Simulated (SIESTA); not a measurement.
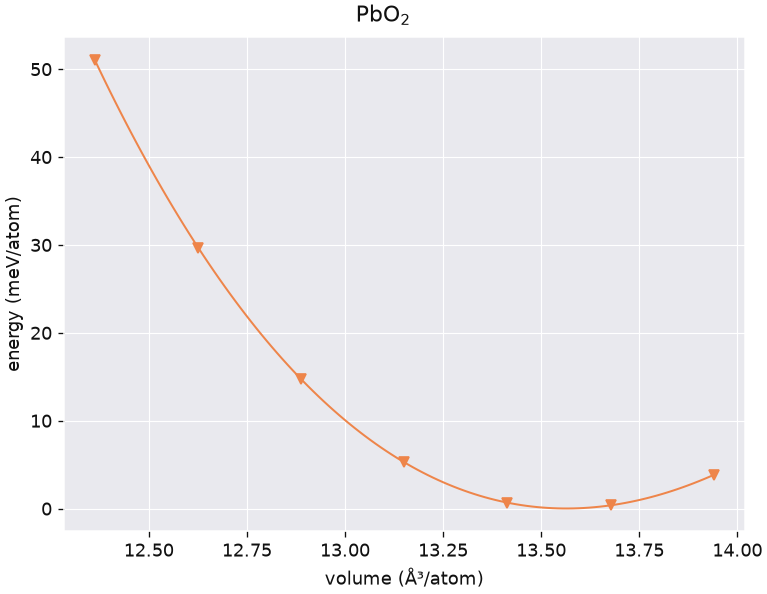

The picture above shows the energy against volume for PbO₂, space group Fm-3m (No. 225).

Structure:
```
CELL_PARAMETERS angstrom
0.00000 2.70199 2.70199
2.70199 0.00000 2.70199
2.70199 2.70199 0.00000
ATOMIC_POSITIONS crystal
Pb 0.00000 0.00000 0.00000
O 0.75000 0.75000 0.75000
O 0.25000 0.25000 0.25000
```

Computed with SIESTA 5.4.2: DFT in numerical atomic orbitals with pseudopotentials, no spin polarisation; energies at scaled volumes of the given cell, shape and fractions fixed, counted from the fit's minimum, third-order Birch-Murnaghan fit. Level: PBE.

- k mesh: 9×9×9
- occupations: Fermi–Dirac
- smearing width: 0.05 eV
- potentials: PseudoDojo 0.4 standard NC
- program settings: basis DZP, mesh cutoff 800 Ry

From this curve and the settings, what does the calculation give for the pressure at the same points?

The pressure falls from 15.03 GPa at volume 12.36 Å³/atom to −3.29 GPa at 13.94 Å³/atom, and changes sign near 13.57 Å³/atom.

```
volume (Å³/atom)  pressure (GPa)
           12.36           15.03
           12.62           11.00
           12.89            7.30
           13.15            4.29
           13.41            1.47
           13.68           -1.08
           13.94           -3.29
```

Note: spin-orbit coupling left out, heavy elements.

Run time: the PBE equation of state behind this (3 atoms in its input) took 6.6 min of wall time on one thread of Arm Neoverse V2. The host was shared, so the time is rough.
